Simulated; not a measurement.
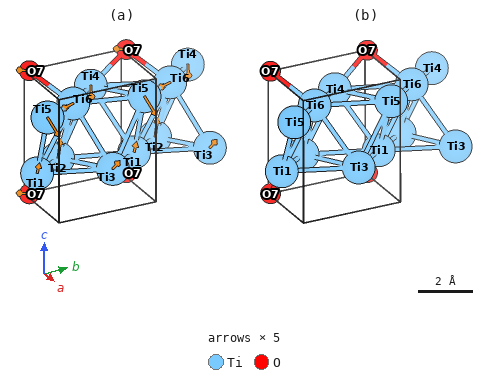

The structure of solid Ti6O (set up in P1) before (left) and after (right) a relaxation, at one scale. The orange arrows give the displacements (the part carried along by the change of the cell is left out), magnified 5 times.

A ball-and-stick model of the cell of the calculation, repeated 1 × 2 × 1 with one cell outlined, seen slightly off an axis.

Case: input fault: a relaxation cut at too few steps.

These are results of DFT PBE, scalar-relativistic, plane waves, PAW, not measurements. Settings: plane-wave cutoff 420 eV; k-point mesh 6 × 6 × 4; occupations gaussian; smearing width 0.1 eV; no spin polarisation; cell and atoms relaxed; force threshold 0.005 eV/Å; at most 3 steps.

**Describe what moved and what it gained.**

The relaxation stopped without meeting its thresholds, so the last structure isn't shown to be converged. It used up its limit of 3 steps. The largest move relative to the cell is that of Ti5, 0.22 Å along [3 1 −2]. Largest moves by element: Ti 0.22 Å, O 0.17 Å. The drawn cell changes as follows: a 5.130 → 5.151 Å (+0.4 %), b 5.130 → 5.127 Å (−0.1 %), c 4.740 → 4.711 Å (−0.6 %), β 90.0° → 90.1°, γ 120.0° → 119.8°; the volume changes by −0.1 %. Some distances before and after: Ti3–Ti4 3.136 → 2.824 Å, Ti2–Ti5 3.129 → 2.827 Å, Ti4–Ti5 2.729 → 3.001 Å, Ti1–Ti5 2.738 → 2.998 Å. Bond angles that change, for instance: Ti3–O7–Ti5 77.2° → 89.8°, Ti3–O7–Ti6 167.8° → 179.5°, Ti1–O7–Ti5 170.5° → 179.3°. The space group stays P1 (No. 1). Over 2 geometry steps the energy falls by 140 meV per atom. Largest force component: 1.8 eV/Å at the start, 0.21 eV/Å at the end. The pressure goes from 2.67 to −0.66 GPa.

Run time: the PBE cell relaxation behind this (7 atoms in its input) lasted 2.1 min of wall time on 2 threads of Intel Xeon at 2.5 GHz (Skylake/Cascade Lake), with a peak memory of 0.59 GiB. The command was `dft run input.yaml --threads 2 --pin off --max-ram 5120MiB --backend cpu --events-out ev --progress --plain --runs-dir out`. The host was shared, so the time is rough. The program was a development build.
